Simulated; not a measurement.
WS2

```
W S
1.0
     3.18352    0.00000    0.00000
    -1.59176    2.75701    0.00000
     0.00000    0.00000   16.95058
W S
1 2
Direct
  0.33333 0.66667 0.00000
  0.66667 0.33333 0.90851
  0.66667 0.33333 0.09149
```

Space group P-6m2; a cell that goes back to a database of computed crystals (as listed there, or changed since), not necessarily the ambient phase.

Level of theory: DFT PBEsol+D3(BJ), scalar-relativistic, plane waves, PAW.

Question: What will maps of the valence pseudo-density and electron localisation function show?

Answer: W–S (2.40 Å): ρ is about 0.63 e/Å³ halfway; the ELF peaks at about 0.85 in the valence shell of S, 0.8 Å from its nucleus, and is about 0.50 at the midpoint.

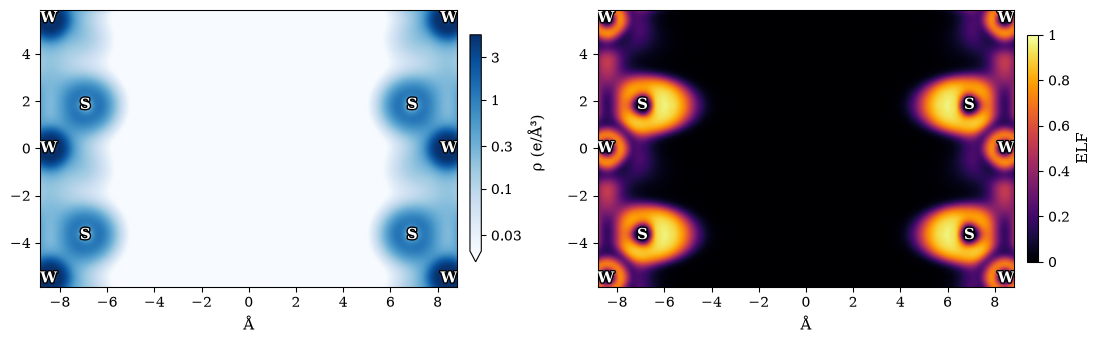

Computed valence pseudo-density and electron localisation function on the (110) plane of the conventional cell, in this order. 

The density is the valence pseudo-density of a PAW calculation; it isn't the true density close to the nuclei.

The PBEsol+D3(BJ) relaxation behind this (3 atoms in its input) needed 37 s on one thread of Intel Xeon Platinum 8488C (Sapphire Rapids), with a peak memory of 0.45 GiB. The host was shared, so the time is rough. The program was a development build.
